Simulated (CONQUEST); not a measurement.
Geometry relaxation, with input and output: AlP (part 1 of 2)

The run: geometry relaxation of AlP (F-43m, 4 atoms in the cell). Method and program: Kohn-Sham DFT of a periodic cell, SOGGA, PseudoDojo NC PBEsol, spin-polarised (CONQUEST 1.3).

The structure derives from an entry of the Crystallography Open Database. It belongs to a series of runs on one base structure; here: volume scaled by 1.08.

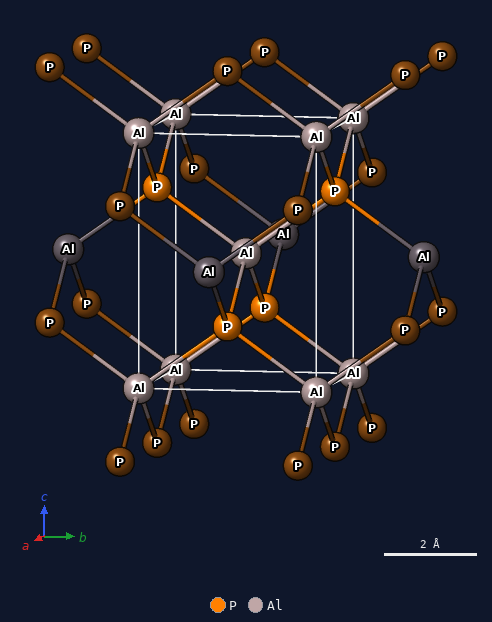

The input geometry (ball-and-stick view of the cell of the calculation, seen slightly off an axis; neighbours outside the cell are drawn fainter). Near neighbours in the crystal (not all of them lie inside the picture): P has 4 Al at 2.42 Å; Al has 4 P at 2.42 Å.

The input:
```
IO.Title AlP
IO.Coordinates coords.dat
IO.FractionalAtomicCoords T
IO.Iprint 2
IO.Iprint_init 1
General.NumberOfSpecies 3
General.PseudopotentialType hamann
General.FunctionalType -150130
General.DifferentFunctional T
AtomMove.TypeOfRun cg
Grid.GridCutoff 80
DM.SolutionMethod diagon
Diag.MPMesh T
Diag.GammaCentred T
Diag.MPMeshX 7
Diag.MPMeshY 7
Diag.MPMeshZ 5
Diag.kT 0.00183747
minE.SCTolerance 1e-6
SC.MaxIters 100
IO.AtomChargeOutput T
Spin.SpinPolarised T
Spin.FixSpin F
SC.LinearMixingFactor 0.3
SC.MaxPulay 8
AtomMove.NumSteps 25
AtomMove.WriteExtXYZ T
AtomMove.OutputFreq 1
AtomMove.WriteXSF F
AtomMove.MaxForceTol 5e-4
AtomMove.OptCell T
AtomMove.OptCellMethod 1
AtomMove.StressTolerance 0.2
AtomMove.CGLineMin safe
%block ChemicalSpeciesLabel
1 30.970 P_1
2 30.970 P_2
3 26.980 Al
%endblock
%block P_1
Atom.SpinNeUp 2.7600
Atom.SpinNeDn 2.2400
%endblock
%block P_2
Atom.SpinNeUp 2.6600
Atom.SpinNeDn 2.3400
%endblock
%block Al
Atom.SpinNeUp 1.5000
Atom.SpinNeDn 1.5000
%endblock
```

Machine: 1 thread of Intel Xeon (Granite Rapids), 12 GiB of memory available, shared host.

Launch command:
```bash
Conquest
```

What the program printed:
```
Simulation cell dimensions:     7.4731 a0 x     7.4731 a0 x    10.5686 a0

      Atomic coordinates (a0)
         Atom         X         Y         Z  Species
            1    0.0000    3.7366    2.6421        1
            2    3.7366    0.0000    7.9264        2
            3    0.0000    0.0000    0.0000        3
            4    3.7366    3.7366    5.2843        3

         Monkhorst-Pack mesh:   7 x   7 x   5 gamma-centred
        This calculation includes non-local pseudopotentials,
         with a maximum core radius of      8.23709393

    Job title: AlP
    Job to be run: CG cell relaxation

    Ground state search:
      Support functions represented with PAO basis
      1:1 PAO to SF mapping
      Spin-polarised electrons; population difference free
      Solving for the K matrix using diagonalisation
      Using Fermi-Dirac smearing

    Integration grid size:     32 x   32 x   48

    Integration grid spacing:  0.234 a0 x 0.234 a0 x 0.220 a0

    Number of species:  3
    --------------------------------------------------------
    |   #  mass (au)  Charge (e)  SF Rad (a0)  NSF  Label  |
    --------------------------------------------------------
    |   1     30.970       5.000        7.006    4  P_1    |
    |   2     30.970       5.000        7.006    4  P_2    |
    |   3     26.980       3.000        8.641    4  Al     |
    --------------------------------------------------------
          SCF tolerance:                 0.00000100
          SCF iterations:               100

    LibXC version:  6. 2. 2
    Using the GGA functional Second-order generalized gradient approximation
    Using the GGA functional Perdew, Burke & Ernzerhof

           radial cut-off to be used is taken to be max PAO cut-off radius for this species:    6.725484

           greatest ang. mom. for making density from PAOs:  1

           radial cut-off to be used is taken to be max PAO cut-off radius for this species:    6.725484

           greatest ang. mom. for making density from PAOs:  1

           radial cut-off to be used is taken to be max PAO cut-off radius for this species:    8.237094

           greatest ang. mom. for making density from PAOs:  1
    Minimum blocs/proc is      768. Maximum blocs/proc is      768
    set_atom_dens: In set_atomic_density, electrons (spin=1):       8.420000000000
    set_atom_dens: In set_atomic_density, electrons (spin=2):       7.580000000000
 matrix_size & matrix_size_padH =           16          16

    Screened ion int: energy:     -12.491114007724 Ha

    cell_cg_run: starting relaxation with safemin line minimisation
    cell_cg_run: tolerance:   0.2000 GPa Maximum steps:   25
      PulayMixSC: Starting Pulay mixing, A_up =  0.300 A_dn =  0.300
      PulayMixSC: Spin populations are to be relaxed.
          Harris-Foulkes Energy            :       -18.429773967035285 Ha
      PulayMixSC: Pulay iteration     1 residual:              0.53912E-02
          Harris-Foulkes Energy            :       -18.416059286857205 Ha
      PulayMixSC: Pulay iteration     2 residual:              0.29880E-02
          Harris-Foulkes Energy            :       -18.413925388984637 Ha
      PulayMixSC: Pulay iteration     3 residual:              0.12761E-02
          Harris-Foulkes Energy            :       -18.413994683447118 Ha
      PulayMixSC: Pulay iteration     4 residual:              0.13749E-03
          Harris-Foulkes Energy            :       -18.414016133323653 Ha
      PulayMixSC: Pulay iteration     5 residual:              0.11516E-03
          Harris-Foulkes Energy            :       -18.414006019147564 Ha
      PulayMixSC: Pulay iteration     6 residual:              0.10420E-04
          Harris-Foulkes Energy            :       -18.414005937687438 Ha
      PulayMixSC: Pulay iteration     7 residual:              0.27149E-05
          Harris-Foulkes Energy            :       -18.414005937828200 Ha
      PulayMixSC: Pulay iteration     8 residual:              0.78983E-06
      PulayMixSC: Reached SCF tolerance of  0.78983E-06 after      8 iterations
      | Number of electrons (u/d)=         8.000008        7.999992
      |* Harris-Foulkes energy   =       -18.414005937828200 Ha
      |* DFT total energy        =       -18.414005937164973 Ha

      force: Forces on atoms (Ha/a0)
      force:  Atom   X              Y              Z
      force:     1  -0.0000000000   0.0000000000  -0.0000000000
      force:     2  -0.0000000000  -0.0000000000  -0.0000000000
      force:     3   0.0000000000  -0.0000000000   0.0000005004
      force:     4  -0.0000000000  -0.0000000000  -0.0000005004

      force: Maximum force :        0.00000050(Ha/a0) on atom         4 in z direction
      force: Force Residual:        0.00000035 Ha/a0
      force: Total stress:          0.29537432     0.29537432     0.16159987 GPa
      force: Average pressure:     -0.25078284 GPa

      get_E_and_F: Change in energy during last step of electronic optimisation: -0.14076E-09

    GeomOpt - Iter:    0 MaxStr:   0.29537432 GPa H:     -18.41400594 Ha dH:   0.00000000Ha

      safemin_cell: seeking bracketing triplet of points

      PulayMixSC: Starting Pulay mixing, A_up =  0.300 A_dn =  0.300
      PulayMixSC: Spin populations are to be relaxed.
          Harris-Foulkes Energy            :       -18.414013023156958 Ha
      PulayMixSC: Pulay iteration     1 residual:              0.64174E-05
          Harris-Foulkes Energy            :       -18.414012993419995 Ha
      PulayMixSC: Pulay iteration     2 residual:              0.27446E-05
          Harris-Foulkes Energy            :       -18.414012988004067 Ha
      PulayMixSC: Pulay iteration     3 residual:              0.83797E-06
      PulayMixSC: Reached SCF tolerance of  0.83797E-06 after      3 iterations
      | Number of electrons (u/d)=         8.000000        8.000000
      |* Harris-Foulkes energy   =       -18.414012988004067 Ha
      |* DFT total energy        =       -18.414012987829210 Ha
      get_E_and_F: Change in energy during last step of electronic optimisation:  0.54159E-08
      PulayMixSC: Starting Pulay mixing, A_up =  0.300 A_dn =  0.300
      PulayMixSC: Spin populations are to be relaxed.
          Harris-Foulkes Energy            :       -18.414015775856459 Ha
      PulayMixSC: Pulay iteration     1 residual:              0.29464E-05
          Harris-Foulkes Energy            :       -18.414015769662669 Ha
      PulayMixSC: Pulay iteration     2 residual:              0.12800E-05
          Harris-Foulkes Energy            :       -18.414015768525985 Ha
      PulayMixSC: Pulay iteration     3 residual:              0.40860E-06
      PulayMixSC: Reached SCF tolerance of  0.40860E-06 after      3 iterations
      | Number of electrons (u/d)=         8.000000        8.000000
      |* Harris-Foulkes energy   =       -18.414015768525985 Ha
      |* DFT total energy        =       -18.414015768487165 Ha
      get_E_and_F: Change in energy during last step of electronic optimisation:  0.11367E-08
      PulayMixSC: Starting Pulay mixing, A_up =  0.300 A_dn =  0.300
      PulayMixSC: Spin populations are to be relaxed.
          Harris-Foulkes Energy            :       -18.414018517248127 Ha
      PulayMixSC: Pulay iteration     1 residual:              0.43997E-05
          Harris-Foulkes Energy            :       -18.414018503498397 Ha
      PulayMixSC: Pulay iteration     2 residual:              0.19241E-05
          Harris-Foulkes Energy            :       -18.414018500942049 Ha
      PulayMixSC: Pulay iteration     3 residual:              0.62028E-06
      PulayMixSC: Reached SCF tolerance of  0.62028E-06 after      3 iterations
      | Number of electrons (u/d)=         8.000001        8.000001
      |* Harris-Foulkes energy   =       -18.414018500942049 Ha
      |* DFT total energy        =       -18.414018500845014 Ha
      get_E_and_F: Change in energy during last step of electronic optimisation:  0.25563E-08
      PulayMixSC: Starting Pulay mixing, A_up =  0.300 A_dn =  0.300
      PulayMixSC: Spin populations are to be relaxed.
          Harris-Foulkes Energy            :       -18.414021252362840 Ha
      PulayMixSC: Pulay iteration     1 residual:              0.66064E-05
          Harris-Foulkes Energy            :       -18.414021221371783 Ha
      PulayMixSC: Pulay iteration     2 residual:              0.28909E-05
          Harris-Foulkes Energy            :       -18.414021215590996 Ha
      PulayMixSC: Pulay iteration     3 residual:              0.92980E-06
      PulayMixSC: Reached SCF tolerance of  0.92980E-06 after      3 iterations
      | Number of electrons (u/d)=         8.000001        8.000001
      |* Harris-Foulkes energy   =       -18.414021215590996 Ha
      |* DFT total energy        =       -18.414021215371825 Ha
      get_E_and_F: Change in energy during last step of electronic optimisation:  0.57808E-08
      PulayMixSC: Starting Pulay mixing, A_up =  0.300 A_dn =  0.300
      PulayMixSC: Spin populations are to be relaxed.
          Harris-Foulkes Energy            :       -18.414021873841762 Ha
      PulayMixSC: Pulay iteration     1 residual:              0.99174E-05
          Harris-Foulkes Energy            :       -18.414021804049383 Ha
      PulayMixSC: Pulay iteration     2 residual:              0.43454E-05
          Harris-Foulkes Energy            :       -18.414021790957023 Ha
      PulayMixSC: Pulay iteration     3 residual:              0.13936E-05
          Harris-Foulkes Energy            :       -18.414021790513520 Ha
      PulayMixSC: Pulay iteration     4 residual:              0.71213E-07
      PulayMixSC: Reached SCF tolerance of  0.71213E-07 after      4 iterations
      | Number of electrons (u/d)=         8.000005        8.000005
      |* Harris-Foulkes energy   =       -18.414021790513520 Ha
      |* DFT total energy        =       -18.414021790511839 Ha
      get_E_and_F: Change in energy during last step of electronic optimisation:  0.44350E-09
      PulayMixSC: Starting Pulay mixing, A_up =  0.300 A_dn =  0.300
      PulayMixSC: Spin populations are to be relaxed.
          Harris-Foulkes Energy            :       -18.414010748723459 Ha
      PulayMixSC: Pulay iteration     1 residual:              0.14825E-04
          Harris-Foulkes Energy            :       -18.414010593391225 Ha
      PulayMixSC: Pulay iteration     2 residual:              0.65348E-05
          Harris-Foulkes Energy            :       -18.414010563822238 Ha
      PulayMixSC: Pulay iteration     3 residual:              0.21025E-05
          Harris-Foulkes Energy            :       -18.414010562754441 Ha
      PulayMixSC: Pulay iteration     4 residual:              0.10824E-06
      PulayMixSC: Reached SCF tolerance of  0.10824E-06 after      4 iterations
      | Number of electrons (u/d)=         8.000008        8.000008
      |* Harris-Foulkes energy   =       -18.414010562754441 Ha
      |* DFT total energy        =       -18.414010562751102 Ha
      get_E_and_F: Change in energy during last step of electronic optimisation:  0.10678E-08

      safemin_cell: Interpolating minimum

      PulayMixSC: Starting Pulay mixing, A_up =  0.300 A_dn =  0.300
      PulayMixSC: Spin populations are to be relaxed.
          Harris-Foulkes Energy            :       -18.414022381057460 Ha
      PulayMixSC: Pulay iteration     1 residual:              0.18763E-04
          Harris-Foulkes Energy            :       -18.414022132514802 Ha
      PulayMixSC: Pulay iteration     2 residual:              0.82611E-05
          Harris-Foulkes Energy            :       -18.414022085694469 Ha
      PulayMixSC: Pulay iteration     3 residual:              0.26766E-05
          Harris-Foulkes Energy            :       -18.414022084027405 Ha
      PulayMixSC: Pulay iteration     4 residual:              0.13849E-06
      PulayMixSC: Reached SCF tolerance of  0.13849E-06 after      4 iterations
      | Number of electrons (u/d)=         8.000004        8.000004
      |* Harris-Foulkes energy   =       -18.414022084027405 Ha
      |* DFT total energy        =       -18.414022084021980 Ha

      force: Forces on atoms (Ha/a0)
      force:  Atom   X              Y              Z
      force:     1  -0.0000000000  -0.0000000000   0.0000000000
      force:     2  -0.0000000000  -0.0000000000   0.0000000000
      force:     3   0.0000000000  -0.0000000000  -0.0000000000
      force:     4  -0.0000000000  -0.0000000000   0.0000000000

      force: Maximum force :        0.00000000(Ha/a0) on atom         3 in z direction
      force: Force Residual:        0.00000000 Ha/a0
      force: Total stress:          0.01307578     0.01307578    -0.05381705 GPa
      force: Average pressure:      0.00922183 GPa

      get_E_and_F: Change in energy during last step of electronic optimisation:  0.16671E-08
      safemin_cell: exit after    7 iterations with enthalpy      -18.4140220840 Ha

    cell_cg_run: simulation cell dimensions:
           7.45499 a0 x      7.45499 a0 x     10.55866 a0

    GeomOpt - Iter:    1 MaxStr:   0.05381705 GPa H:     -18.41402208 Ha dH:  -0.00001615Ha

    Maximum stress:                0.05381705 GPa
    Stress tolerance:              0.20000000 GPa
    Change in stress:              0.22723854 GPa
    Enthalpy change:              -0.00001615 Ha
    Enthalpy tolerance:            0.00001000 Ha

      safemin_cell: seeking bracketing triplet of points
```
